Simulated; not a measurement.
**Sn8HO16 (cell with a defect): density, localisation and related maps**

```xyz
25
Lattice="-4.8272 -4.8272 0.0000 -4.8272 4.8272 0.0000 4.8272 0.0000 -6.4763" Properties=species:S:1:pos:R:3 pbc="T T T"
Sn   -2.4047    2.4138   -1.6498
Sn   -2.5753   -2.3313   -4.8878
Sn   -2.4047   -2.4143   -1.6491
Sn   -2.3358    2.4294   -4.8875
Sn   -0.0112   -0.0199   -3.2813
Sn    0.0350    0.0040   -0.1062
Sn   -4.7920    0.0042   -3.1929
Sn   -4.8377   -0.0197   -0.0176
O    -3.9442    3.8184   -1.6819
O    -4.0438   -0.9168   -4.8876
O    -3.9434   -1.0087   -1.6171
O     0.7909   -1.1359   -4.8875
O    -0.8725    1.0070   -1.6693
O    -0.7622   -3.5774   -4.8885
O    -5.6994    1.0069   -1.6296
O    -0.8469    0.9971   -4.8875
O    -3.2784    1.4331   -3.2769
O    -3.2952    1.4025   -0.0113
O    -3.2947   -3.4249   -3.2879
O    -8.1061    1.4332   -0.0217
O    -1.5297    3.4654   -3.2755
O    -6.4134   -1.4014   -0.0162
O    -1.5856   -1.4023   -3.2828
O    -1.5294   -1.3626   -0.0232
H    -0.1490   -2.7831   -4.8897
```

The program warned that a starting moment wasn't kept; spin-polarised, but the moments vanished.

All numbers below come from DFT PBE, scalar-relativistic, plane waves, PAW.

In a PAW calculation such maps are meaningful between the atoms, not at the nuclei.

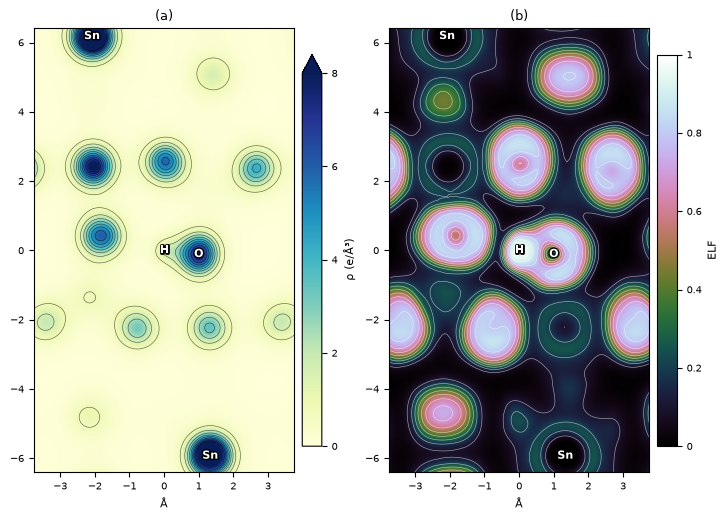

Figure 1. (a) valence pseudo-density; (b) ELF on the (011) plane of the calculation cell.

### What does the map show?

Atoms in the plane: Sn, O and H. Atoms just off the plane (Sn, 0.4 Å away and O, 0.3 Å away) can leave unmarked features too. O–H (1.00 Å): ρ at the midpoint is about 3.6 e/Å³; the ELF climbs to about 1 towards the hydrogen, as it does in any bond to H; an ordinary covalent bond to hydrogen. Between the atoms the lowest density in this plane is 0.01 e/Å³. The ELF also peaks beside O, away from the bonds: lone-pair regions.

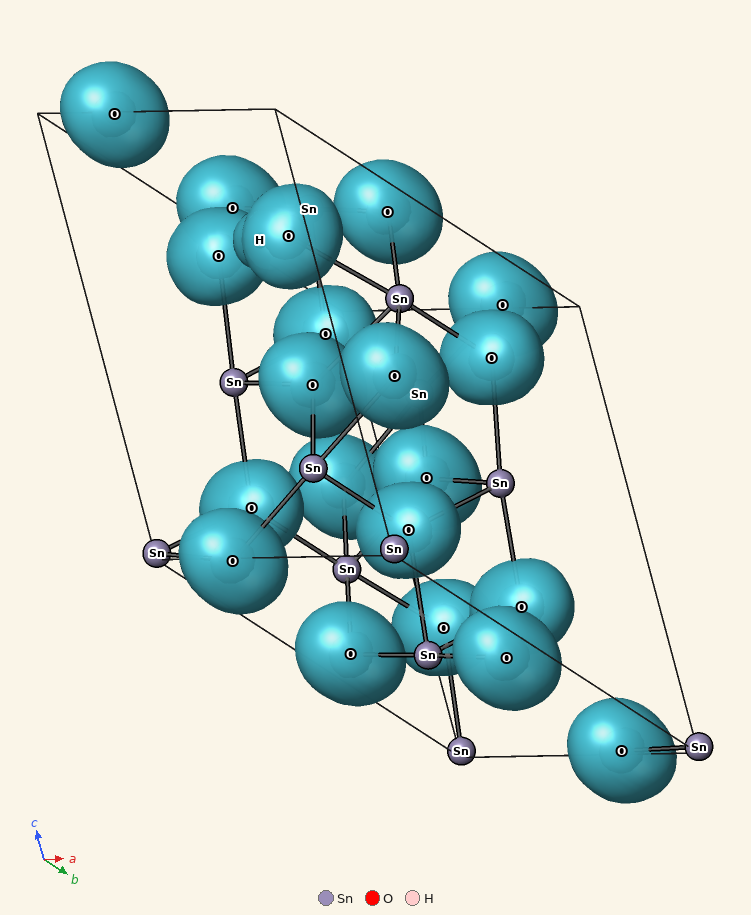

Figure 2. Isosurface of the electron localisation function at 0.7 (cyan), seen at an oblique angle. Core shells and regions of very low density are left out. Sticks mark near contacts.

### What do the ELF domains correspond to?

The surface consists of 15 regions wrapped around O (the valence shell of each) and one joined region spread over several atoms (H, O), in which their bonds and any lone pairs are merged, counted in one cell of 25 atoms. Regions shared between cells count once.


 Sn–O (2.04 Å): the ELF peaks at about 0.80 in the valence shell of O, 0.6 Å from its nucleus, and is about 0.25 at the midpoint (no shared electron pair shows on this line).

### Does the calculation make it a metal, or give it a gap?

It has no gap at the Fermi level at this level of theory.

Cost: the PBE relaxation behind this (25 atoms in its input) took 17 min (wall time) on 4 threads of AMD EPYC 7R43 (Zen 3), with a peak memory of 1.6 GiB. Command: `dft run input.yaml --threads 4 --pin off --max-ram 10240MiB --backend cpu --events-out ev --progress --plain --runs-dir out`. The host was shared, so the time is rough. The program was a development build.
